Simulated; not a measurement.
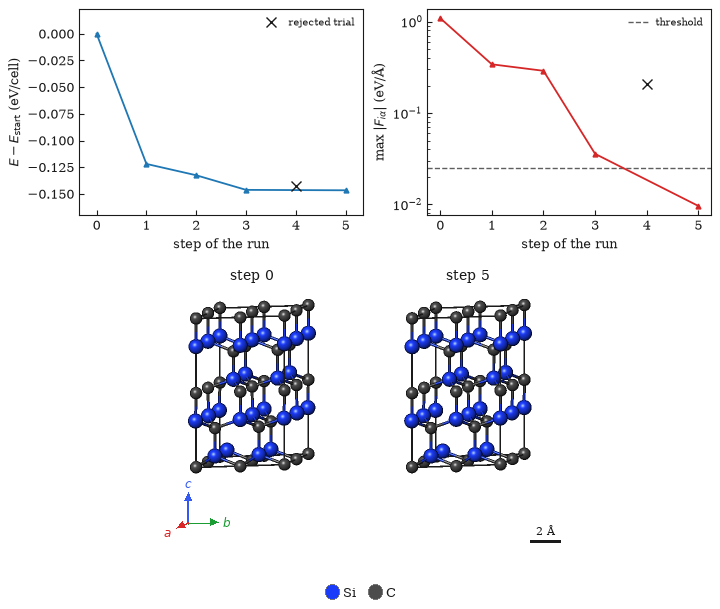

First and last geometry of a relaxation of a defect cell of composition Si₁₆C₁₅ (cell charge +1), with the history of the run. Style: ball-and-stick. Shown: the cell of the calculation, slightly off an axis.

Case: C vacancy (site b), charge +1, atoms relaxed at the host's cell.

Computed with DFT PBEsol, scalar-relativistic, plane waves, PAW. Set-up: plane-wave cutoff 420 eV; k-point mesh 2 × 2 × 2; occupations gaussian; smearing width 0.01 eV; collinear spin; atoms relaxed in a fixed cell; force threshold 0.025 eV/Å; at most 45 steps.

What do the curves and the structures tell?

Answer. It converged. The largest move is that of a Si atom, 0.080 Å roughly along [1 −3 0]. By element the largest moves are Si 0.080 Å, C 0.015 Å. The cell doesn't change. Among the contacts that change: C–Si 1.929 → 1.878 Å, C–Si 1.903 → 1.863 Å, C–Si 1.905 → 1.882 Å, C–Si 1.902 → 1.920 Å. Bond angles that change, for instance: C–Si–C 107.9° → 111.0°, Si–C–Si 109.1° → 106.2°, Si–C–Si 109.9° → 107.3°. Over 4 accepted moves (5 points after the start) the energy falls by 0.147 eV per cell of the calculation. Largest force component: 1.1 eV/Å at the start, 0.0096 eV/Å at the end. The line search rejected the trial step at point 4 of the run, counted from 0. Cost: 33 s on 4 threads of Intel(R) Xeon(R) 6975P-C (Granite Rapids), on a shared host, peak memory 1.3 GiB.

Limits of the set-up: the k-point mesh may be coarse for a cell with partly filled bands; the periodic images lie only 6.2 Å apart, so the values are limited by the cell's size; the cell is charged, on a uniform background, and energies carry no finite-size correction.
